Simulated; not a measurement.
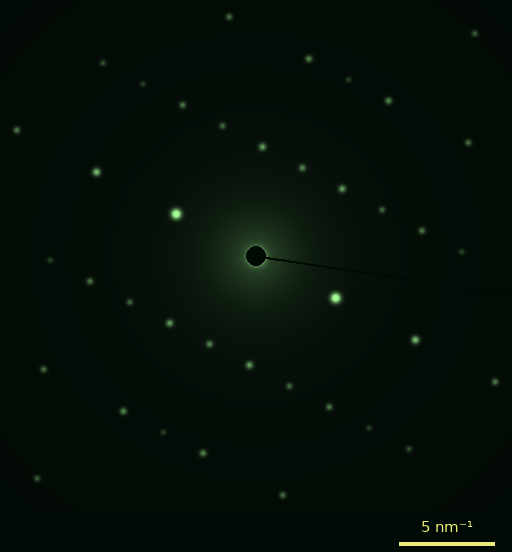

Simulated selected-area electron diffraction pattern (200 kV, kinematic approximation, thin crystal, B = 0.8 Å² for all atoms).

It belongs to TiNi, space group P2_1/m (No. 11), a = 2.89 Å, b = 4.21 Å, c = 4.62 Å, β = 96.80°. Structure: the input geometry of an electronic-structure calculation (not necessarily at equilibrium).

```cif
data_structure
_symmetry_space_group_name_H-M 'P2_1/m'
_symmetry_Int_Tables_number 11
_cell_length_a 2.8850
_cell_length_b 4.2100
_cell_length_c 4.6220
_cell_angle_alpha 90.000
_cell_angle_beta 96.800
_cell_angle_gamma 90.000
_cell_volume 55.74
loop_
_atom_site_label
_atom_site_type_symbol
_atom_site_symmetry_multiplicity
_atom_site_Wyckoff_symbol
_atom_site_fract_x
_atom_site_fract_y
_atom_site_fract_z
_atom_site_occupancy
Ni1 Ni 2 e 0.94750 0.25000 0.80700 1
Ti1 Ti 2 e 0.47260 0.75000 0.72100 1
```

Q: Determine the zone axis from the geometry of the pattern.

A: The spots form a rectangular net whose two shortest vectors correspond to d = 4.21 Å and 1.90 Å, 90.0° apart. They index as 0 1 0 (itself extinct) and 1 0 -2, so the zone axis is ±[201].

Q: Which reflections of this zone are missing, and why?

A: A screw axis extinguishes reflections such as 0 1 0, 0 3 0, 0 5 0; reflections such as 2 -2 -4, 2 2 -4 are allowed by the space group alone, but for these atoms absent or too weak to see. In a thicker crystal double diffraction can put intensity into those places emptied by glide planes or screw axes that lie on the net of the visible spots, but never into those emptied by centring.

The run behind this (4 atoms in its input) took 31 s of wall time on 2 threads (processor not recorded). Launch command: `dft run input.yaml --threads 2 --pin off --max-ram 5120MiB --backend cpu --events-out ev --progress --plain --runs-dir out`. The program was a development build.
